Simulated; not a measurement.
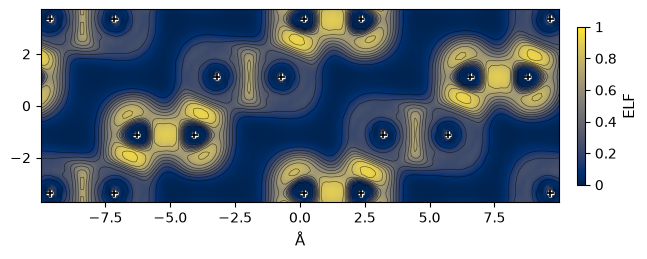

The electron localisation function on a plane through atoms (crosses mark nuclei in the plane).

Level of theory: DFT PBE, scalar-relativistic, plane waves, PAW.

Candidates:
A. GaP, a = 3.89 Å, b = 3.89 Å, c = 19.29 Å, α = 90.00°, β = 90.00°, γ = 120.00°. Space group R-3m; a cell that goes back to a database of computed crystals (as listed there, or changed since), not necessarily the ambient phase.
B. ZrO2, a = 3.62 Å, b = 3.62 Å, c = 5.28 Å, α = 90.00°, β = 90.00°, γ = 90.00°. Space group P4₂/nmc; not relaxed (largest force 0.4 eV/Å); computed pressure about 3 GPa in this cell.
C. CoO, a = 3.01 Å, b = 3.01 Å, c = 7.32 Å, α = 90.00°, β = 90.00°, γ = 120.00°. Space group R-3m; a cell that goes back to a database of computed crystals (as listed there, or changed since), not necessarily the ambient phase; spin-polarised.

> Which candidate gave the map?

Candidate A: GaP on the (110) plane of the conventional cell, which holds Ga and P. P–P (2.21 Å): the ELF peaks at about 0.90 between the atoms, as expected for a shared electron pair. Ga–P (2.40 Å): the ELF peaks at about 0.95 in the valence shell of P, 0.8 Å from its nucleus, and is about 0.75 at the midpoint.

Cost: 3 timed runs behind this (PBE single point; inputs of 2 to 6 atoms) took 1.5 to 33 s of wall time each, on 1 to 2 threads of Intel Xeon Platinum 8488C (Sapphire Rapids). Launch command of the longest: `dft run input.yaml --threads 1 --pin off --max-ram 2560MiB --backend cpu --events-out ev --progress --plain --runs-dir out`. The hosts were shared with other jobs. The program was a development build.
